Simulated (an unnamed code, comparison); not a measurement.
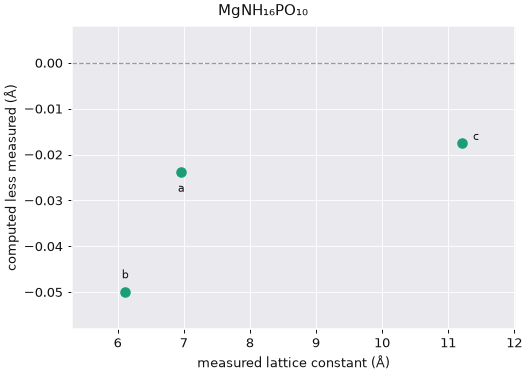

Plotted: comparison of calculated and measured values of the lattice constant for MgNH₁₆PO₁₀, space group Pmn2_1 (No. 31). The deviations are plotted against the measured values.

Method: density functional and related methods for the ideal system with static nuclei, beside a published experiment (unnamed code).

- method: r2SCAN
- wave cutoff: 500 eV
- k mesh: 4x4x2

The measurement: X-ray diffraction; bulk crystal.

How well does the calculation follow the measurement?

The mean deviation, computed less measured, is −0.03 Å and the mean absolute deviation 0.03 Å; every computed value is too low.

Which value is missed most?

The largest miss is that of b: 6.07 computed against 6.12 Å measured.

Keep in mind: measured value quoted from an earlier experiment; about the measurement of a: literature value from cited reference; measurement temperature not stated; same lattice constant in the same Pmn2_1 setting; measured at an unstated temperature, computed with static nuclei; about the measurement of b: literature value from cited reference; measurement temperature not stated; same lattice constant in the same Pmn2_1 setting; measured at an unstated temperature, computed with static nuclei; about the measurement of c: literature value from cited reference; measurement temperature not stated; same lattice constant in the same Pmn2_1 setting; measured at an unstated temperature, computed with static nuclei.

Time and hardware: 7 of the runs behind this (unnamed code; inputs of 58 atoms) took 8.1 s to 2.5 min of wall time each (median 2 min), on 8 threads of Intel Xeon 6975P-C (Granite Rapids). For example: r2SCAN cell relaxation, 2.5 min. Launch command: `dft run input.yaml --threads 8 --pin off --max-ram 22528MiB --backend cpu --events-out ev --progress --plain --runs-dir out`. The hosts were shared with other jobs. The unnamed code was a development build.
